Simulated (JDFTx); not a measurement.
**Sn: 7 runs along one coordinate**

System: Sn (2 atoms in the cell).
Method: Kohn-Sham DFT of a periodic cell, PBEsol, PseudoDojo-SR-PBEsol-0.4.1-standard, no spin polarisation (JDFTx 1.7.0 (patched build)).

The 7 runs differ only in the geometry, by an even scaling of the cell at fixed fractional positions. The structure derives from an entry of the Crystallography Open Database.

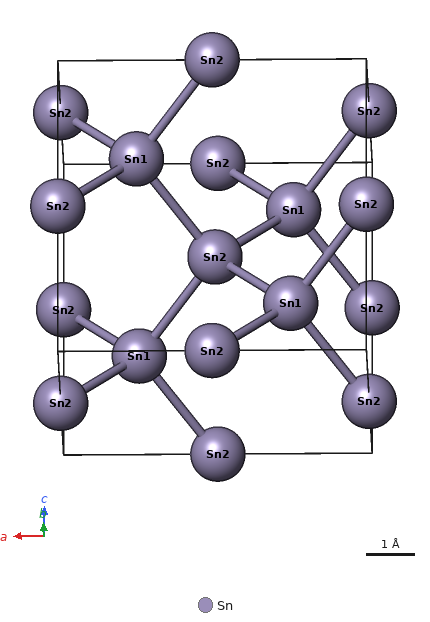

Figure 1. The structure of run 4 (ball-and-stick view of the cell 4 times as large as that of the calculation, set on its symmetry axes, seen at an oblique angle; atoms are numbered from 1 in the order of the input).

**Input of run 4**
```
lattice \
    0.0000000000     6.1101323590     6.1101323590 \
    6.1101323590     0.0000000000     6.1101323590 \
    6.1101323590     6.1101323590     0.0000000000
coords-type Lattice
ion Sn     0.7500000000     0.7500000000     0.7500000000 1
ion Sn     0.5000000000     0.5000000000     0.5000000000 1

ion-species pseudo/Sn.upf
elec-cutoff 36 288
elec-ex-corr gga-PBEsol
kpoint-folding 7 7 7
elec-smearing Fermi 0.0018374661
elec-n-bands 21
electronic-SCF nIterations 100 energyDiffThreshold 1e-09
electronic-minimize nIterations 30 energyDiffThreshold 1e-7
forces-output-coords Cartesian

dump-name run.$VAR
dump End Ecomponents EigStats BandEigs Kpoints Forces Stress
```

Command:
```bash
jdftx -c 1 -i Sn.in -o Sn.out
```

Run 5 differs from it as follows:
```diff
-    0.0000000000     6.1101323590     6.1101323590 \
-    6.1101323590     0.0000000000     6.1101323590 \
-    6.1101323590     6.1101323590     0.0000000000
+    0.0000000000     6.1505979911     6.1505979911 \
+    6.1505979911     0.0000000000     6.1505979911 \
+    6.1505979911     6.1505979911     0.0000000000
```

**Results, with one run withheld**

| run | volume per atom (Å³) | free energy per atom, from the lowest run given (meV) | pressure (GPa) |
| --- | --- | --- | --- |
| 1 | 31.775 | 48.78 | 5.21 |
| 2 | 32.451 | 29.57 | 3.89 |
| 3 | 33.127 | 15.62 | 2.71 |
| 4 | 33.803 | 6.37 | 1.66 |
| 5 | 34.479 | ? | ? |
| 6 | 35.155 | 0.00 | −0.11 |
| 7 | 35.831 | 1.96 | −0.84 |

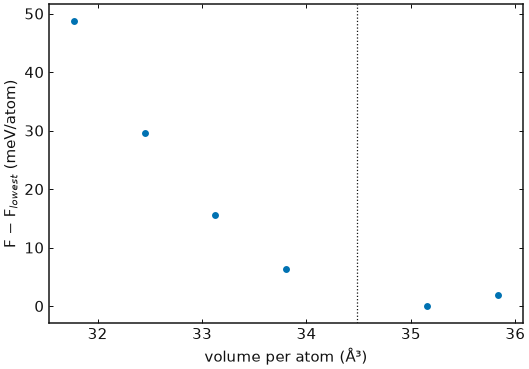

Figure 2. Free energy per atom of the runs given; the dotted line marks run 5.

Fit the runs given and predict run 5.

A cubic polynomial in V^(−2/3) (the Birch–Murnaghan form), fitted to the 6 runs given, misses them by at most 0.01 meV per atom. With x = V^(−2/3) − 0.09596 Å⁻², it reads F = 8.2001 + 6288.7 x + 1.2177e+06 x² + 6.4712e+06 x³ (meV per atom). At run 5 it gives 1.32 meV per atom, and the run itself gives 1.33. The slope of the fit gives a pressure −dF/dV of 0.74 GPa there, and the run prints 0.72 GPa. The fit has its minimum at 35.077 Å³ per atom, where V d²F/dV² gives 41.2 GPa: the bulk modulus at this level, since symmetry fixes the shape and the positions.

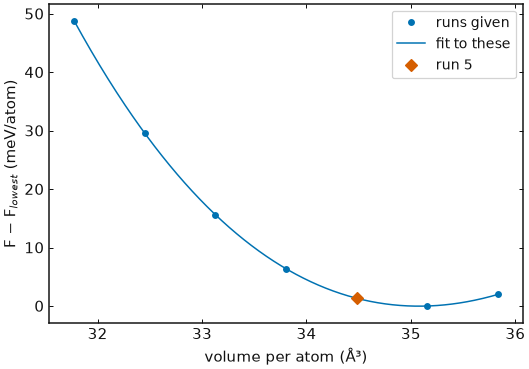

Figure 3. The fit and the withheld run.

**Some lines of the output (run 5)**
```
[...]
unit cell volume = 465.352
     Etot =     -135.4264666041811438
        F =     -135.4265538847538721
	HOMO-LUMO gap: +0.007761
	Optical gap  : +0.029106 at state 1 ( [ +0.000000 +0.000000 +0.142857 ] spin 0 )
```

Timing: 7 timed runs behind this (PBEsol equation of state; inputs of 2 atoms) took 2.5 to 2.8 min of wall time each (median 2.7 min), on one thread of Intel Xeon at 2.5 GHz (Skylake/Cascade Lake). The hosts were shared with other jobs, which can slow a run.
